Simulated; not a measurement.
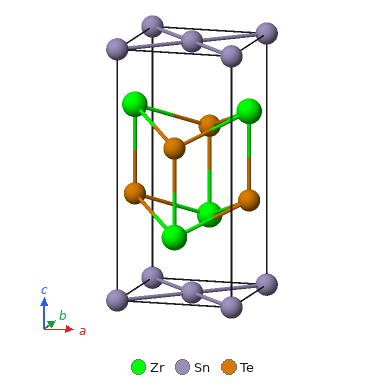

System: ZrSnTe, space group P4/nmm (No. 129). The picture shows the conventional cell.

The cell holds 6 atoms.

Method: volume and cell lengths of one structure relaxed by several density functionals; plane waves with PAW datasets, Γ-centred k mesh. All runs: no spin polarisation.

occupations Gaussian; smearing width 0.1 eV.

The space group named is that of the starting cell.

What does the calculation give for the volume by functional? The cases: PBEsol; PBE; PBE+D3(BJ).

PBEsol gives 23.65 Å³/atom, PBE+D3(BJ) 23.74 Å³/atom and PBE 24.70 Å³/atom.

```csv
functional,volume (Å³/atom)
PBEsol,23.65
PBE,24.70
PBE+D3(BJ),23.74
```

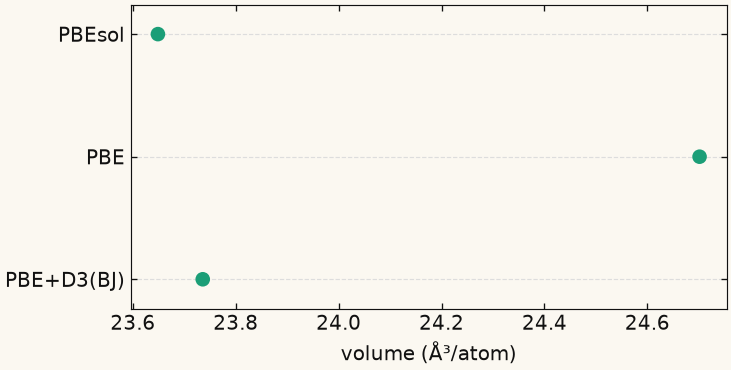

Run times: 3 of the runs behind this (inputs of 6 atoms) took 31 s to 1.8 min of wall time each, on one thread of Intel Xeon 6975P-C (Granite Rapids). The hosts were shared with other jobs. The program was a development build.
